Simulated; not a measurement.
The coordinates of a crystal:

```yaml
crystal:
  lattice:
    - [4.15155, 0.00000, 0.00000]
    - [0.00000, 4.15155, 0.00000]
    - [0.00000, 0.00000, 4.15155]
  atoms:
    - { symbol: Sr, position: [0.50000, 0.50000, 0.50000] }
    - { symbol: Cd, position: [0.00000, 0.00000, 0.00000] }
```

**Give a crystallographic description of this input.**

It has the composition SrCd. The space group is Pm-3m (No. 221); the lattice is primitive cubic. The structure is of the kind named caesium chloride (CsCl, B2) type. Atoms per cell: 2 (1 Sr, 1 Cd). Each Sr atom is coordinated by eight Cd in a cubic arrangement at 3.60 Å. Cd bonds to eight Sr in a cubic arrangement at 3.60 Å. The bonds build a three-dimensional framework.

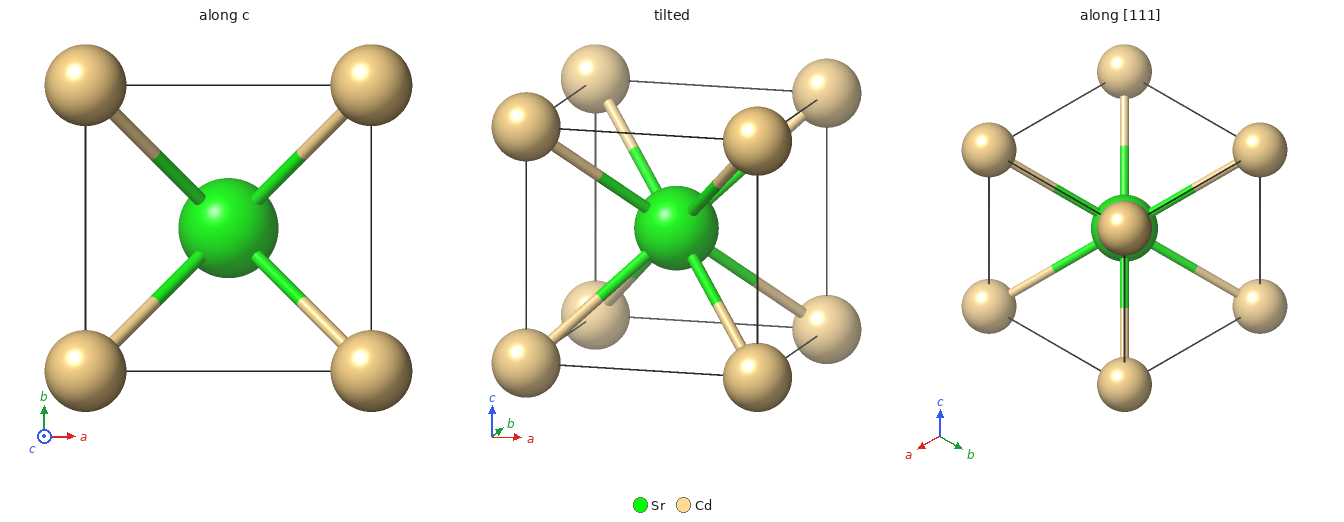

Shown here is a ball-and-stick view of the crystal, taken along the c axis, slightly off an axis and along [111]. The conventional unit cell is drawn as a box.

Provenance: a structure as deposited in the Crystallography Open Database. The cell was then strained or its atoms displaced on purpose. It went into a calculation with the program.

Timing: the PBEsol single point behind this (2 atoms in its input) took 3.5 s of wall time on one thread (processor not recorded). The command was `dft run input.yaml --threads 1 --pin off --max-ram 1331MiB --backend cpu --events-out ev --progress --plain --runs-dir out`. The program was a development build.
